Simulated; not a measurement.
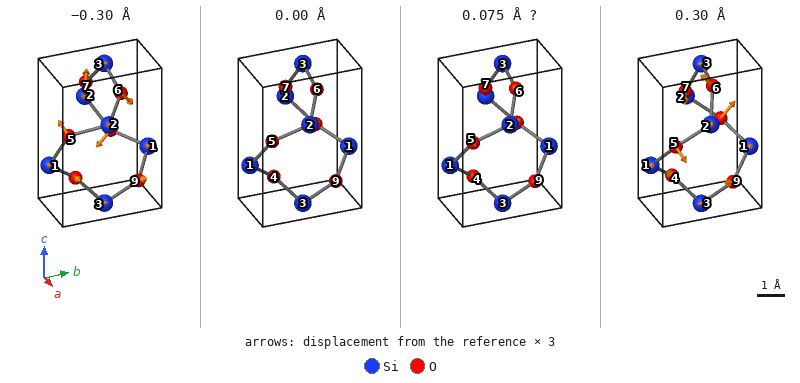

A crystal of SiO2 (P3_121): a normal mode at the zone centre (one arbitrary combination within a set of 2 degenerate modes) is frozen in with the cell fixed, the amplitude being the largest displacement of an atom. Style: ball-and-stick. Shown: the cell of the calculation, slightly off an axis. Orange arrows: displacements from the reference.

These are results of DFT PBE, scalar-relativistic, plane waves, PAW, not measurements. Settings: plane-wave cutoff 420 eV; k-point mesh 6 × 6 × 4; occupations gaussian; smearing width 0.05 eV; no spin polarisation. Energies (free energies at the smearing named) are counted from the relaxed crystal.

| largest displacement (Å) | energy change (meV/cell) |
| --- | --- |
| −0.3000 | 183.2 |
| −0.2250 | 91.7 |
| −0.1500 | 37.0 |
| −0.0750 | 8.7 |
| 0.0000 | 0.0 |
| 0.0750 | ? |
| 0.1500 | 37.6 |
| 0.2250 | 93.6 |
| 0.2625 | 135.1 |
| 0.3000 | 187.9 |

> Fill in the missing row.

A straight line between the two neighbours gives 18.8 meV/cell. A cubic through the four nearest rows (−0.0750, 0.0000, 0.1500, 0.2250) gives, with Lagrange weights, (−0.1667)(8.7) + (0.6667)(0.0) + (0.6667)(37.6) + (−0.1667)(93.6) = 8.0 meV/cell. The calculation gives 8.8 meV/cell, so the cubic is 0.8 meV/cell too low and the straight line 10.0 meV/cell too high, as the curve bends upwards here.

The whole profile:

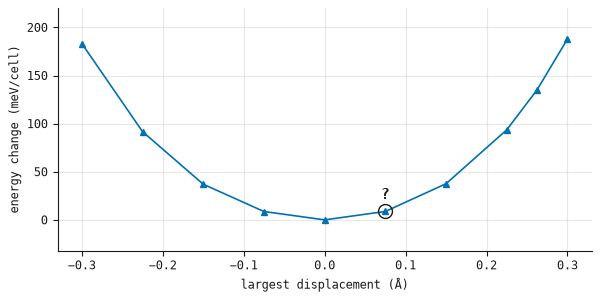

Wall-clock times, where recorded: PBE single point (10 runs, 9 atoms), 7.6 to 32 s each; PBE phonon run, 3.5 min. They ran on 2 threads of Intel Xeon at 2.5 GHz (Skylake/Cascade Lake). Launch command: `dft run input.yaml --threads 2 --pin off --max-ram 5120MiB --backend cpu --events-out ev --progress --plain --runs-dir out`. Each time covers all that its run computed. The hosts were shared, so the times are rough. The program was a development build.
